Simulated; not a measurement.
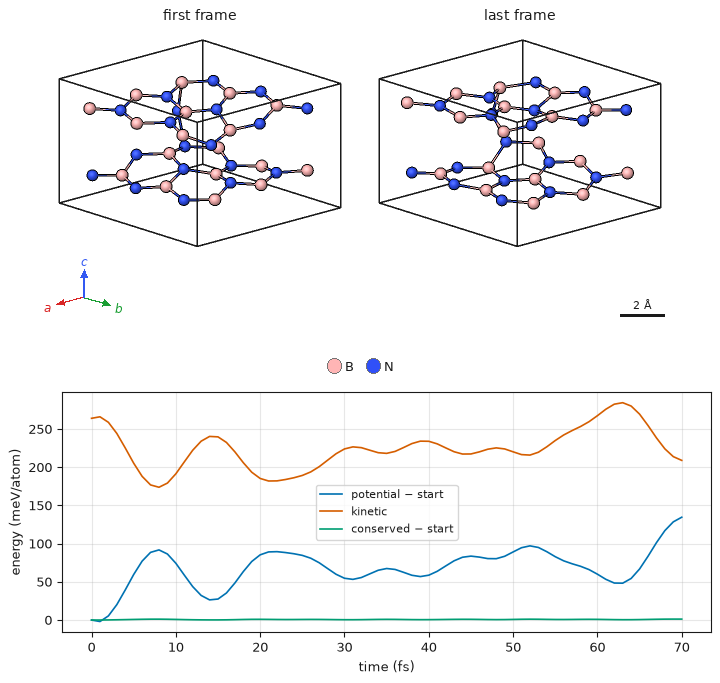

A Born-Oppenheimer molecular dynamics run of BN with an interstitial N (37 atoms in the cell), 70 fs long. It starts from the last geometry of an earlier run, with fresh velocities. Style: ball-and-stick. Shown: the simulation cell, from a free direction. Bonds to atoms that aren't drawn are left out.

All numbers below come from DFT PBEsol, scalar-relativistic, plane waves, PAW. Settings: plane-wave cutoff 420 eV; k-point mesh 2 × 2 × 2; Fermi-Dirac smearing 0.002 eV; spin collinear; low-accuracy preset; Nosé-Hoover thermostat (NVT); set temperature 2100 K; time step 1 fs; thermostat time 50.0 fs.

Q: Is this trajectory numerically sound?

A: The conserved quantity stays between 0 and 1.2 meV per atom of its start. A straight-line fit has a slope that amounts to +0.4 meV per atom over 70 fs (0.2 % of the mean kinetic energy), its mean offset in the second half is 0.4 %, and the ripple about the line is 1.0 % of the kinetic energy's fluctuation. With a drift under 2 % and a ripple under 7 %, the integration is accurate. The smearing is very narrow for so coarse a k-point mesh, which makes the forces of a metal noisy. Over the second half the temperature averages 1879 K (spread ±172 K). The potential energy in the second half lies on average 78.0 meV per atom above the first frame.

Limits of the set-up: the k-point mesh may be coarse for a cell with partly filled bands; the program's low-accuracy preset was used; the periodic images lie only 6.6 Å apart, so the values are limited by the cell's size.

Cost: 28 min on 2 threads of Arm Neoverse V1 (shared host), peak memory 0.98 GiB.

PAW datasets: the set soft_1.
